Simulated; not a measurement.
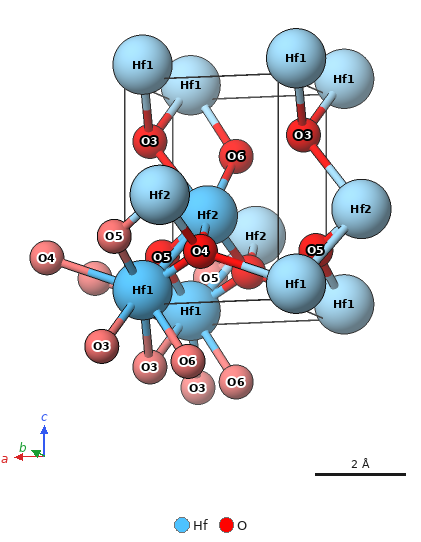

*The input geometry (ball-and-stick view of the cell of the calculation, seen at an oblique angle; neighbours outside the cell are drawn fainter; atoms are numbered from 1 in the order of the input). An atom can appear more than once, as a periodic image.*

Run report: HfO₂, single-point calculation

System: HfO₂ (P1, 6 atoms in the cell).
Method: DFT PBE, scalar-relativistic, plane waves, PAW, no spin polarisation.

The structure derives from an entry of the Crystallography Open Database. It belongs to a series of runs on one base structure; here: a zone-boundary wave of random shape, sigma 0.25 A. Figures and captions count atoms from 1; the log counts them from 0 in places.

## Log
```
Engine: dft, aarch64-unknown-linux-gnu
Pseudopotentials: kind: paw
Pseudopotential: Hf, paw, valence charge 26, recommended cutoff 420 eV (normal), Hf.paw
Pseudopotential: O, paw, valence charge 6, recommended cutoff 420 eV (normal), O.paw
Functional definition: PBE
  parameter kappa = 0.804
  parameter beta = 0.06672455060314922
  exchange = pbe_x(kappa = kappa, mu = beta*pi^2/3)
  correlation = pbe_c(beta = beta)
Crystal: 6 atoms, lattice volume = 66.232 Å³
Basis set: ecut = 420 eV, 1281 PW (Γ), exchange–correlation on 50×50×72 points (8 copies of the dense FFT grid, shifted against one another)
Bands: 46, of which v1, the nominal top of the filled ones, is band 38 counted from 1 (37 counted from 0)
Symmetry: 1 space group operations
Space group: P1 (ITA 1), of the structure as read, at distance tolerance 4.0e-5 Å
k-points: 76 of 144 (time reversal used)
Non-local potential: Hf, projectors of the file, l = 0: 3, l = 1: 2, l = 2: 2, l = 3: 3
Non-local potential: O, projectors of the file, l = 0: 2, l = 1: 2, l = 2: 1
PAW form: soft (Blöchl's): semilocal exchange-correlation on the pseudo side does not see the compensation charge
PAW one-centre angular grid: Hf, 590 points (default); XC on 64 Gauss nodes
PAW one-centre angular grid: O, 110 points (default); XC on 64 Gauss nodes
Initial density: superposition of atomic densities (neutral atoms: chi_scale 0, normalization atom), corrected by the library's trained network
Initial wavefunctions: pseudopotential atomic-orbital guess
Functional: x = pbe(κ = 0.804, μ = 0.2195149727645171), c = pbe(β = 0.06672455060314922)
SCF iter   1: F=—  HF=-33709.775176 eV  |F-HF|=—  |Δ(HF+E_count)|=         —  Δρ=1.85e-2  dr2=2.14e-1  ethr=1.77e-3  ⟨swp⟩=5.0  Hψ=13531  notcnv=0  defer=1
preconditioner: auto → Resta (q_TF=auto, 2.792 Å⁻¹)  ε∞=5.6  [insulator: Δε(μ)=0.246 eV  Ē_g=18.044 eV  σ=0.050 eV  W_gap=1.00  n_scr=28 (ndim 8)  ℏωp=38.7 eV  f_vac=0.063  D(μ)=0.00/eV (n_scr^D=0)  ε∞_Penn≈5.6]
SCF iter   2: F=—  HF=-33709.751680 eV  |F-HF|=—  |Δ(HF+E_count)|=   2.35e-2  Δρ=1.14e-2  dr2=6.25e-2  ethr=2.82e-4  ⟨swp⟩=2.0  Hψ=4672  notcnv=0  defer=186
preconditioner: auto → LDOS  [metal: Δε(μ)=0.014 eV  Ē_g=18.052 eV  σ=0.050 eV  W_gap=0.15  n_scr=28 (ndim 8)  ℏωp=38.7 eV  f_vac=0.064  D(μ)=0.80/eV (n_scr^D=2)  β→1.0]
SCF iter   3: F=—  HF=-33709.743747 eV  |F-HF|=—  |Δ(HF+E_count)|=   7.93e-3  Δρ=5.69e-3  dr2=2.31e-2  ethr=8.22e-5  ⟨swp⟩=2.0  Hψ=5940  notcnv=0  defer=186
SCF iter   4: F=—  HF=-33709.741772 eV  |F-HF|=—  |Δ(HF+E_count)|=   1.98e-3  Δρ=2.38e-3  dr2=4.24e-3  ethr=3.04e-5  ⟨swp⟩=2.0  Hψ=4715  notcnv=0  defer=110
automatic band count: iteration 4 solves 45 bands in place of 46: the levels show a gap, and the empty bands left out lie too high to hold charge; the band table lists the bands solved (type scf.n_extra_bands for more)
SCF iter   5: F=—  HF=-33709.741263 eV  |F-HF|=—  |Δ(HF+E_count)|=   5.09e-4  Δρ=4.16e-4  dr2=7.28e-5  ethr=5.58e-6  ⟨swp⟩=2.0  Hψ=4633  notcnv=0  defer=110
SCF iter   6: F=—  HF=-33709.741257 eV  |F-HF|=—  |Δ(HF+E_count)|=   5.58e-6  Δρ=1.60e-4  dr2=1.13e-5  ethr=9.58e-8  ⟨swp⟩=5.3  Hψ=9706  notcnv=0  defer=98
automatic band count: iteration 6 solves 46 bands in place of 45: the levels no longer show a gap clear of their residuals, so the SCF keeps every band
SCF iter   7: F=—  HF=-33709.741262 eV  |F-HF|=—  |Δ(HF+E_count)|=   4.57e-6  Δρ=5.95e-5  dr2=1.64e-6  ethr=1.49e-8  ⟨swp⟩=2.0  Hψ=6920  notcnv=0  defer=98
SCF iter   8: F=—  HF=-33709.741263 eV  |F-HF|=—  |Δ(HF+E_count)|=   9.37e-7  Δρ=2.40e-5  dr2=4.61e-7  ethr=2.15e-9  ⟨swp⟩=2.0  Hψ=5686  notcnv=0  defer=98
SCF iter   9: F=-33709.741263 eV  HF=-33709.741263 eV  |F-HF|=8.51e-9  |Δ(HF+E_count)|=   1.99e-7  Δρ=4.84e-6  dr2=1.08e-8  ethr=1.32e-10  ⟨swp⟩=9.3  Hψ=17315  notcnv=0
SCF 1 converged in 9 iterations: F = -33709.741263 eV  dr2 = 1.08e-8
  greatest PAW one-centre occupation: 0.999 electrons in one spin orbital (limit 2), on the Hf atom at site 0 (counted from 0), in its partial waves of l = 3
SCF converged after 9 iterations
Free energy (F): -33709.741263 eV
Harris-Foulkes:  -33709.741263 eV  (|F-HF|=8.51e-9)
Internal energy: -33709.740626 eV  (E = F + TS)
E sigma→0 (E₀):  -33709.740944 eV
Entropy (-TS):   -0.000637 eV (-0.106 meV/atom)
Fermi energy:    17.887682 eV
--- Per-component energies (eV) ---
  E_band       = 53.330094
  E_kinetic    = 1582.881317
  E_local      = -12961.283326  (includes V_loc(G=0)·N_el)
  E_nonlocal   = -2284.928123
  E_hartree    = 5975.803580
  E_xc         = -903.222323
  E_vxc        = -919.687853  (∫ρ·V_xc dr)
  E_paw        = -14498.183906  (= ΣΔE_a)
  E_vpaw       = 2684.733356  (= ΣTr[D̂ρ^β])
  E_aug_tail   = 0.009997  (compensation charges beyond the density's cutoff)
  E_ewald      = -10620.817842
  E_smearing   = -0.000637  (= −TS)
  E_closure    = 0.000000  (closes the sum)
  Σ components = -33709.741263   (vs F -33709.741263, Δ=0.00e0)
--- Forces (eV/Å), atoms counted from 1 ---
  atom   1  Hf   -18.27275861    -9.44300895    -7.68856093
  atom   2  Hf    25.70246345    19.17522247    13.05806555
  atom   3  O      1.19151075     1.72787032    -2.60678051
  atom   4  O      5.27424533     8.12415122     9.32161138
  atom   5  O    -12.20163094   -17.71204657   -14.83610949
  atom   6  O     -1.69395240    -1.87212946     2.75182541
  max |Σ_I F_I| component: 1.22e-4 eV/Å
--- Stress (GPa, compression-positive) ---
       39.531826      66.615442      38.200490
       66.615433      94.885445      42.794032
       38.200487      42.794034      75.471696
  P = ⅓ Tr σ = 69.9630 GPa (699.630 kbar)
--- Band table (eV; the first three rows and the last of 76) ---
  k-point 0: bands = ["-45.6321", "-45.4102", "-17.0684", "-15.4303", "-14.7670", "-14.2379", "-14.0921", "-13.7353", "-4.0816", "-3.3798", "-0.3431", "1.5266", "4.4359", "4.4718", "4.5761", "4.7001", "4.7293", "4.7579", "4.8136", "4.8387", "4.8677", "4.8866", "4.8993", "4.9258", "4.9538", "5.0552", "7.3186", "7.7176", "9.0477", "9.7204", "10.3659", "11.7055", "13.4895", "13.7883", "14.1937", "15.6977", "16.1263", "17.4979", "18.5988", "19.3162", "19.5962", "21.7565", "21.8226", "22.7586", "23.1615", "23.3824"]
  k-point 1: bands = ["-45.6315", "-45.4108", "-17.0649", "-15.4271", "-14.7617", "-14.2277", "-14.1048", "-13.7554", "-4.0167", "-3.3690", "-0.4428", "1.5159", "4.4362", "4.4685", "4.5773", "4.7000", "4.7264", "4.7590", "4.8153", "4.8375", "4.8636", "4.8878", "4.8976", "4.9229", "4.9548", "5.0210", "7.3889", "7.9061", "9.1458", "9.7976", "10.3235", "11.5704", "13.5368", "13.7084", "13.9576", "15.1969", "16.0691", "17.4714", "18.8874", "19.7467", "19.9971", "21.6525", "21.9439", "22.6124", "23.1133", "23.8006"]
  k-point 2: bands = ["-45.6309", "-45.4115", "-17.0615", "-15.4240", "-14.7562", "-14.2141", "-14.1208", "-13.7757", "-3.9516", "-3.3550", "-0.5455", "1.5047", "4.4365", "4.4652", "4.5788", "4.7000", "4.7232", "4.7598", "4.8174", "4.8362", "4.8592", "4.8884", "4.8960", "4.9276", "4.9548", "4.9841", "7.4629", "8.0939", "9.2497", "9.9001", "10.2798", "11.4556", "13.1619", "13.6931", "14.0632", "14.7374", "16.0620", "17.4587", "19.1680", "19.9862", "20.5291", "21.5530", "21.8709", "22.7919", "23.0055", "23.8889"]
  k-point 75: bands = ["-45.5833", "-45.4385", "-17.2711", "-15.9701", "-14.5808", "-14.4822", "-14.0778", "-13.7671", "-3.0466", "-2.5699", "0.1817", "0.8425", "4.3597", "4.5478", "4.5752", "4.6913", "4.7018", "4.7384", "4.8024", "4.8051", "4.8453", "4.8666", "4.8998", "4.9059", "4.9476", "4.9535", "7.4828", "8.3520", "10.2655", "10.3820", "10.9458", "11.2843", "12.5872", "12.9454", "13.6590", "14.1409", "17.2640", "17.8704", "18.0137", "19.1332", "20.3636", "21.0317", "21.4632", "21.6407", "22.9305", "23.2134"]
```

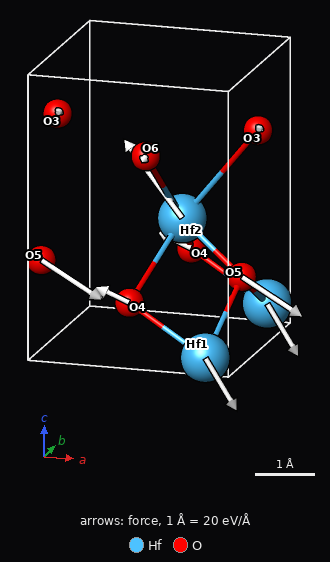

*Forces on the atoms as white arrows (ball-and-stick view of the cell of the calculation, seen slightly off an axis; atoms are numbered from 1 in the order of the input).*

The largest act on Hf2 (34.62 eV/Å); O5 (26.13 eV/Å); Hf1 (21.96 eV/Å); O4 (13.44 eV/Å). The geometry is not a stationary point of this energy.

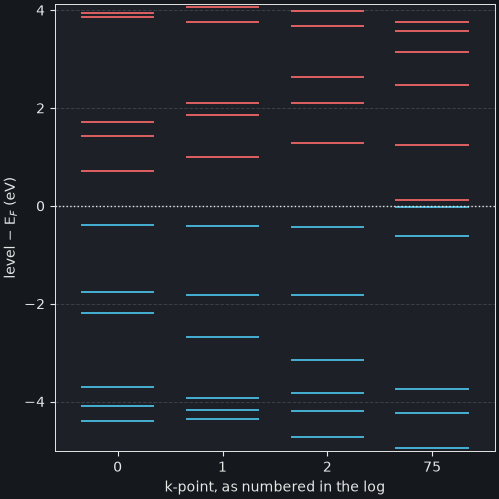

*Kohn–Sham levels near the Fermi level (dotted) at the few k-points that the log prints; levels within 0.02 eV of each other stand side by side.*

Among these points the highest filled and lowest empty levels are 0.14 eV apart; the gap on the full mesh, 0.05 eV, has an edge at a point that isn't printed.

This output came from the following input.

## The input
```yaml
crystal:
  lattice:
    - [0.0, -2.5488057608, -2.5488057608]
    - [0.0, 2.5488057608, -2.5488057608]
    - [5.0976115216, 0.0, 0.0]
  atoms:
    - { symbol: Hf, position: [-0.1036966318, -0.0384828814, 0.0690420972] }
    - { symbol: Hf, position: [0.6036966318, 0.5384828814, 0.4309579028] }
    - { symbol: O, position: [0.0071332601, 0.4554196321, 0.7779763076] }
    - { symbol: O, position: [0.4928667399, 0.0445803679, 0.2220236924] }
    - { symbol: O, position: [-0.0637386521, 0.4229369462, 0.266760378] }
    - { symbol: O, position: [0.5637386521, 0.0770630538, 0.733239622] }
basis:
  ecutwfc: 420
kpoints:
  mp_grid: { grid: [6, 6, 4] }
hamiltonian:
  xc: pbe
scf:
  occupations: { method: gaussian, width: 0.05 }
output:
  forces: true
  stress: true
  eigenvalues: true
```

Launch command:
```bash
dft run input.yaml --threads 2 --pin off --max-ram 5120MiB --backend cpu --events-out ev --progress --plain --runs-dir out
```

## Summary

- outcome: converged
- space group (tolerance 0.01 Å): P1 (1)
- electrons treated: 76
- free energy: −33709.7413 eV
- Fermi energy: 17.888 eV
- gap on the k-point mesh: 0.05 eV
- pressure: 69.96 GPa
- largest force (length of the vector): 34.624 eV/Å
- hardware: 2 threads of Arm Neoverse V2, 24 GiB of memory available, shared host
- wall time: 11 s (CPU time 22 s)
- peak memory: 0.42 GiB

Spin–orbit coupling is left out, which matters for Hf.
